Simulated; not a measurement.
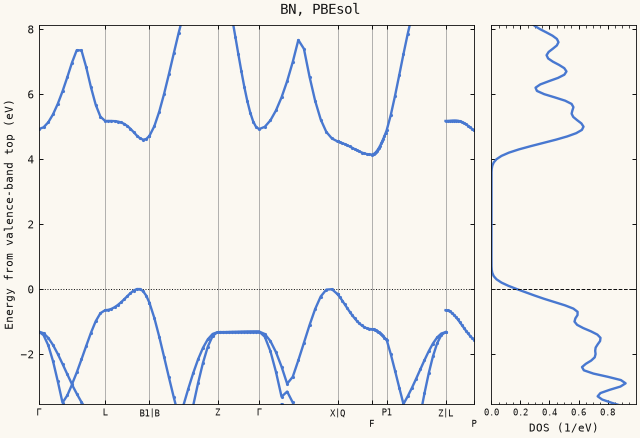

Band structure and density of states. Energies are counted from the top of the valence band. The DOS curve is built from the levels of the k mesh with Gaussians 0.55 eV wide, which also blur the band edges; ripples of that width can come from the mesh.

System: BN, space group R3m, 2 atoms in the primitive cell; a = 2.502 Å, c = 10.119 Å (hexagonal axes).

Method: PBEsol, built-in PAW, no spin polarisation, no spin-orbit coupling, 12×12×12 k mesh, 420 eV cutoff, Fermi-Dirac smearing of 0.05 eV.

Question: Is there a gap? Give its size, its kind and where the band edges lie.

Answer: The material is gapped. The gap along this path is 4.14 eV and indirect, from the valence-band top between L and B1 to the conduction-band bottom at F; the smallest direct gap is 4.64 eV, between L and B1.

Question: Where is the tallest peak of the filled states in the window?

Answer: Within the window shown, the tallest peak of the filled states lies 2.9 eV under the valence-band top, at about 0.92 states per eV and cell.

The PAW data sets were made with another functional. LDA, GGA and most meta-GGA functionals understate gaps. The usual form of BN is layered hexagonal. In reduced coordinates of the cell that was run, L is (0.5, 0, 0), B1 is (0.5, 0.197, −0.197), B is (0.803, 0.5, 0.197), Z is (0.5, 0.5, 0.5), X is (0.349, 0, −0.349), Q is (0.651, 0.349, 0), F is (0.5, 0.5, 0), P1 is (0.651, 0.651, 0.197) and P is (0.803, 0.349, 0.349).

A run of the PBEsol band structure behind this (2 atoms in its input) took 3.1 s (wall time) on 2 threads of Arm Neoverse V2. Launch command: `dft run input.yaml --threads 2 --pin off --max-ram 5632MiB --backend cpu --events-out ev --progress --plain --runs-dir out`. The host was shared with other jobs. The program was a development build.
